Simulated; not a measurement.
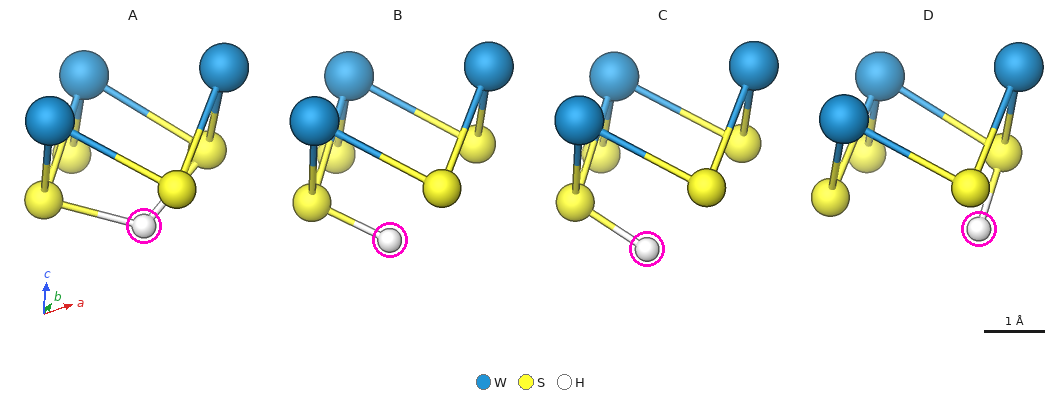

4 geometries from a converged minimum-energy path of a defect cell of composition HW4S8 (13 atoms in the cell), shuffled. The picture is a ball-and-stick view of the atoms within 3.6 Å of the middle of the path, seen slightly off an axis. The moving atom is ringed, with any periodic copies. Bonds to atoms that aren't drawn are left out.

All numbers below come from DFT PBE, scalar-relativistic, plane waves, PAW. Set-up: plane-wave cutoff 420 eV; k-point mesh 3 × 3 × 3; Gaussian smearing 0.02 eV; spin collinear; 5 movable images; climbing image.

> Which frame is the top of the path?

A. In order along the path, whose images run from 0 to 6: D (image 0, 0.000 eV), A (image 3, +0.260 eV), B (image 5, +0.029 eV), C (image 6, 0.000 eV). The H atom travels furthest, 1.21 Å from end to end, along −a, on a path that bends up to 0.28 Å away from the straight line. At the highest image its nearest neighbour (S) is 1.75 Å away, against 1.44 Å at the start, and the surrounding atoms stand up to 0.07 Å off the mean of their end positions. Breaking: H–S (1.44 → 2.56 Å). Forming: H–S (2.56 → 1.44 Å).

Limits of the set-up: the periodic images lie only 6.4 Å apart, so the values are limited by the cell's size.

Cost: 9.5 min on 4 threads of Intel(R) Xeon(R) 6975P-C (Granite Rapids) (shared host), peak memory 2.9 GiB.
